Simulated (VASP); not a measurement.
Dielectric calculation, with input and output: WO$_{3}$ (part 1 of 2)

System: WO$_{3}$ (12 atoms in the cell).
Method: Kohn-Sham DFT of a periodic cell, PBE, VASP PAW PBE potentials, recommended (VASP 6.6.1).

The structure derives from an entry of the Crystallography Open Database. The run did not end well. It belongs to a series of runs on one base structure; here: grid = ENCUT=500 k=6x6x10 EDIFF=1e-08 PREC=Accurate LREAL=False SIGMA=0.01.

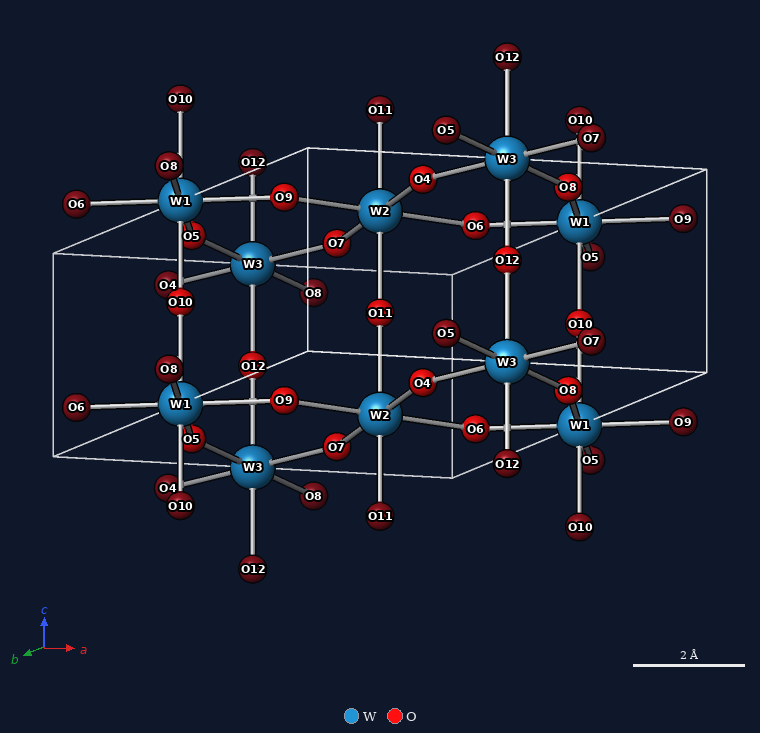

*The input geometry (ball-and-stick view of the cell of the calculation, seen at an oblique angle; neighbours outside the cell are drawn fainter; atoms are numbered from 1 in the order of the input).*

INCAR:
```
ALGO     = Normal         # electronic algorithm
EDIFF    = 1E-8           # SCF threshold, eV
ENCUT    = 500            # plane-wave cutoff, eV
GGA      = PE             # functional
ISIF     = 2              # what is computed and relaxed
ISMEAR   = 0              # smearing method
LASPH    = T              # aspherical terms in the spheres
LCHARG   = F              # write CHGCAR
LEPSILON = T              # dielectric tensor by DFPT
LREAL    = F              # projectors in reciprocal space
LWAVE    = F              # write WAVECAR
NELM     = 100            # most SCF steps
PREC     = Accurate       # precision mode
SIGMA    = 0.01           # smearing width, eV
```

KPOINTS:
```
k-points
0
Gamma
  6 6 10
```

POSCAR:
```
WO3
1.0
    7.2980000000      0.0000000000      0.0000000000
   -3.6490000000      6.3202533968      0.0000000000
    0.0000000000      0.0000000000      3.8990000000
W O
3 9
Direct
    0.0000000000      0.5000000000      0.0000000000
    0.5000000000      0.5000000000      0.0000000000
    0.5000000000      0.0000000000      0.0000000000
    0.4240000000      0.2120000000      0.0000000000
    0.2120000000      0.7880000000      0.0000000000
    0.7880000000      0.5760000000      0.0000000000
    0.5760000000      0.7880000000      0.0000000000
    0.7880000000      0.2120000000      0.0000000000
    0.2120000000      0.4240000000      0.0000000000
    0.0000000000      0.5000000000      0.5000000000
    0.5000000000      0.5000000000      0.5000000000
    0.5000000000      0.0000000000      0.5000000000
```

Launch command:
```bash
cat potpaw_PBE.64/W_sv/POTCAR potpaw_PBE.64/O/POTCAR > POTCAR
mpirun -np 1 vasp_std > vasp.out
```

OSZICAR:
```
N       E                     dE             d eps       ncg     rms          rms(c)
DAV:   1     0.108997899644E+04    0.10900E+04   -0.55051E+04  5124   0.167E+03
DAV:   2    -0.451899367657E+02   -0.11352E+04   -0.10971E+04  5565   0.495E+02
DAV:   3    -0.134777653828E+03   -0.89588E+02   -0.88683E+02  5644   0.145E+02
DAV:   4    -0.136783138816E+03   -0.20055E+01   -0.19983E+01  5424   0.232E+01
DAV:   5    -0.136828776873E+03   -0.45638E-01   -0.45536E-01  5390   0.347E+00    0.816E+01
DAV:   6    -0.110163822531E+03    0.26665E+02   -0.14336E+02  5472   0.637E+01    0.207E+01
DAV:   7    -0.109245212136E+03    0.91861E+00   -0.15239E+01  5132   0.198E+01    0.192E+01
DAV:   8    -0.108790072970E+03    0.45514E+00   -0.30153E+00  5582   0.111E+01    0.438E+00
DAV:   9    -0.108667909387E+03    0.12216E+00   -0.33764E-01  5420   0.354E+00    0.961E-01
DAV:  10    -0.108665326181E+03    0.25832E-02   -0.26665E-02  5935   0.919E-01    0.352E-01
[... 44 further cycles ...]
RMM:   5    -0.441108797038E+03    0.23172E-02   -0.12169E-01  9555   0.875E-01
RMM:   6    -0.441109900703E+03   -0.11037E-02   -0.10329E-02  9638   0.246E-01
RMM:   7    -0.441109986584E+03   -0.85880E-04   -0.83820E-04  9632   0.684E-02
RMM:   8    -0.441110009171E+03   -0.22587E-04   -0.25164E-04  9514   0.191E-02
RMM:   9    -0.441110001877E+03    0.72940E-05   -0.32140E-04  9285   0.553E-03
RMM:  10    -0.441110000779E+03    0.10980E-05    0.11040E-04  8722   0.174E-03
RMM:  11    -0.441110001396E+03   -0.61660E-06    0.19855E-04  8077   0.690E-04
RMM:  12    -0.441110001747E+03   -0.35139E-06    0.12183E-04  7015   0.408E-04
RMM:  13    -0.441110002382E+03   -0.63531E-06   -0.91103E-06  5584   0.343E-04
RMM:  14    -0.441110002897E+03   -0.51508E-06    0.29557E-05  4887   0.328E-04
```

Parts of OUTCAR:
```
EDIFF = 1E-8
   ENCUT = 500
   GGA = PE
   ISIF = 2
   ISMEAR = 0
   LASPH = T
   LEPSILON = T
   LREAL = F
   NELM = 100
   PREC = Accurate

 Found     42 irreducible k-points:

 Following reciprocal coordinates:
            Coordinates               Weight
  0.000000  0.000000  0.000000      1.000000
  0.166667  0.000000  0.000000      6.000000
  0.333333  0.000000  0.000000      6.000000
  0.500000  0.000000  0.000000      3.000000
  0.166667  0.166667  0.000000      6.000000
  0.333333  0.166667  0.000000     12.000000
   k-points           NKPTS =     42   k-points in BZ     NKDIM =     42   number of bands    NBANDS=     57
   number of dos      NEDOS =    301   number of ions     NIONS =     12
   total plane-waves  NPLWV =  81648
   dimension x,y,z NGX =    54 NGY =   54 NGZ =   28
   dimension x,y,z NGXF=   108 NGYF=  108 NGZF=   56
   ions per type =               3   9
   NGX,Y,Z   is equivalent  to a cutoff of  12.30, 12.30, 11.94 a.u.
   NGXF,Y,Z  is equivalent  to a cutoff of  24.60, 24.60, 23.88 a.u.
 SYSTEM =  unknown system
   PREC   = accura    normal or accurate (medium, high low for compatibility)
   ISTART =      0    job   : 0-new  1-cont  2-samecut
   ICHARG =      2    charge: 1-file 2-atom 10-const
   ISPIN  =      1    spin polarized calculation?
   LNONCOLLINEAR =      F non collinear calculations
   LSORBIT =      F    spin-orbit coupling
   LASPH  =      T    aspherical Exc in radial PAW
   ENCUT  =  500.0 eV  36.75 Ry    6.06 a.u.  13.31 13.31  7.11*2*pi/ulx,y,z
   NELM   =    100;   NELMIN=  2; NELMDL= -5     # of ELM steps
   EDIFF  = 0.1E-07   stopping-criterion for ELM
   LREAL  =      F    real-space projection
   EDIFFG = 0.1E-06   stopping-criterion for IOM
   NSW    =      0    number of steps for IOM
   IBRION =     -1    ionic relax: 0-MD 1-quasi-New 2-CG
   NFREE  =      0    steps in history (QN), initial steepest desc. (CG)
   ISIF   =      2    stress and relaxation
   ISYM   =      2    0-nonsym 1-usesym 2-fastsym
   POTIM  = 0.5000    time-step for ionic-motion
   TEBEG  =    0.0;   TEEND  =   0.0 temperature during run
   PSTRESS=    0.0 pullay stress
   NELECT =      96.0000    total number of electrons
   NUPDOWN=      -1.0000    fix difference up-down
   EMIN   =  10.00;   EMAX   =-10.00  energy-range for DOS
   EFERMI =   0.00;   METHOD = LEGACY
   ISMEAR =     0;   SIGMA  =   0.01  broadening in eV -4-tet -1-fermi 0-gaus
   EFERMI_NEDOS =   21; number of points for ismear=-14 and -15
   IALGO  =     38    algorithm
   IMIX   =      4    mixing-type and parameters
     AMIX     =   0.40;   BMIX     =  1.00
     AMIX_MAG =   1.60;   BMIX_MAG =  1.00
  volume/ion in A,a.u.               =      14.99       101.14
  Fermi-wavevector in a.u.,A,eV,Ry     =   1.328010  2.509575 23.995382  1.763611
  Thomas-Fermi vector in A             =   2.457280
   LORBIT       =      0    0 simple, 1 ext, 2 COOP (PROOUT), +10 PAW based schemes
   GGA     = PE    functional components
   LHFCALC =     F    Hartree Fock is set to
   AEXX    =    0.0000 exact exchange contribution
   IVDW    =     0    specifies the selected vdW correction
   LEPSILON=     T    determine dielectric tensor
   LRPA    =     F    only Hartree local field effects (RPA)
 non-spin polarized calculation
 Gauss-broadening in eV      SIGMA  =   0.01
  energy-cutoff  :      500.00
  volume of cell :      179.84
 maximum number of plane-waves:      4606
 NGX is ok and might be reduce to    54
   NGX = 27   NGY = 27   NGZ = 15

--------------------------------------- Ionic step        1  -------------------------------------------

 number of electron      96.0000082 magnetization

 Free energy of the ion-electron system (eV)
  ---------------------------------------------------
  ext. energy  EPLUGINS =         0.00000000
  ---------------------------------------------------
  free energy    TOTEN  =      -108.66473791 eV

  energy without entropy =     -108.66473791  energy(sigma->0) =     -108.66473791

 E-fermi :   0.9581     XC(G=0):  -9.1390     alpha+bet : -8.5662

 val. band max:        0.8869529604   @ k =   0.0000   0.0000   0.5000
 cond. band min:       1.4988200400   @ k =   0.0000   0.0000   0.0000
 fundamental gap:      0.6118670795
 Fermi energy:         0.9580605884

 k-point     1 :       0.0000    0.0000    0.0000
  band No.  band energies     occupation
      1     -74.0122      2.00000
      2     -74.0101      2.00000
      3     -74.0101      2.00000
      4     -38.3204      2.00000
      5     -38.3073      2.00000
      6     -38.3073      2.00000
      7     -38.2239      2.00000
      8     -38.1835      2.00000
      9     -38.1835      2.00000
     10     -38.1225      2.00000
     11     -38.1147      2.00000
     12     -38.1147      2.00000
     13     -17.7432      2.00000
     14     -17.2317      2.00000
     15     -17.2317      2.00000
     16     -16.5107      2.00000
     17     -16.5107      2.00000
     18     -16.4951      2.00000
     19     -15.7457      2.00000
     20     -15.6613      2.00000
     21     -15.6613      2.00000
     22      -6.3187      2.00000
     23      -6.1301      2.00000
     24      -6.1301      2.00000
     25      -4.9457      2.00000
     26      -3.0497      2.00000
     27      -2.8368      2.00000
     28      -2.8368      2.00000
     29      -2.3932      2.00000
     30      -2.0582      2.00000
     31      -1.9471      2.00000
     32      -1.9280      2.00000
     33      -1.9280      2.00000
     34      -1.6862      2.00000
     35      -1.6862      2.00000
     36      -1.6191      2.00000
     37      -1.6191      2.00000
     38      -0.7547      2.00000
     39      -0.7547      2.00000
     40      -0.6160      2.00000
     41      -0.4488      2.00000
     42      -0.4488      2.00000
     43      -0.3696      2.00000
     44      -0.3696      2.00000
     45      -0.2102      2.00000
     46      -0.0516      2.00000
     47      -0.0110      2.00000
     48      -0.0110      2.00000
     49       1.4988      0.00000
     50       1.6127      0.00000
     51       1.6127      0.00000
     52       3.3299      0.00000
     53       3.3299      0.00000
     54       4.9805      0.00000
     55       5.0873      0.00000
     56       5.0873      0.00000
     57       5.2436      0.00000

 k-point     2 :       0.1667    0.0000    0.0000
  band No.  band energies     occupation
      1     -74.0121      2.00000
      2     -74.0103      2.00000
      3     -74.0102      2.00000
      4     -38.3149      2.00000
      5     -38.3041      2.00000
      6     -38.3012      2.00000
      7     -38.2280      2.00000
      8     -38.1924      2.00000
      9     -38.1856      2.00000
     10     -38.1221      2.00000
     11     -38.1152      2.00000
     12     -38.1148      2.00000
     13     -17.6791      2.00000
     14     -17.2088      2.00000
     15     -17.1515      2.00000
     16     -16.5213      2.00000
     17     -16.5094      2.00000
     18     -16.4885      2.00000
     19     -15.8593      2.00000
     20     -15.7826      2.00000
     21     -15.6808      2.00000
     22      -6.2335      2.00000
     23      -5.9614      2.00000
     24      -5.8450      2.00000
     25      -4.8461      2.00000
     26      -3.0142      2.00000
     27      -2.8231      2.00000
     28      -2.7596      2.00000
     29      -2.5203      2.00000
     30      -2.4662      2.00000
     31      -2.4151      2.00000
     32      -2.1269      2.00000
     33      -1.9711      2.00000
     34      -1.6545      2.00000
     35      -1.6070      2.00000
     36      -1.5623      2.00000
     37      -1.3576      2.00000
     38      -0.7657      2.00000
     39      -0.7197      2.00000
     40      -0.6337      2.00000
     41      -0.5778      2.00000
     42      -0.5249      2.00000
     43      -0.4913      2.00000
     44      -0.4384      2.00000
     45      -0.2778      2.00000
     46      -0.1230      2.00000
     47      -0.1043      2.00000
     48      -0.0212      2.00000
     49       1.5680      0.00000
     50       1.9340      0.00000
     51       1.9580      0.00000
     52       3.4501      0.00000
     53       3.5406      0.00000
     54       4.8097      0.00000
     55       4.8946      0.00000
     56       5.0594      0.00000
     57       5.2887      0.00000
```
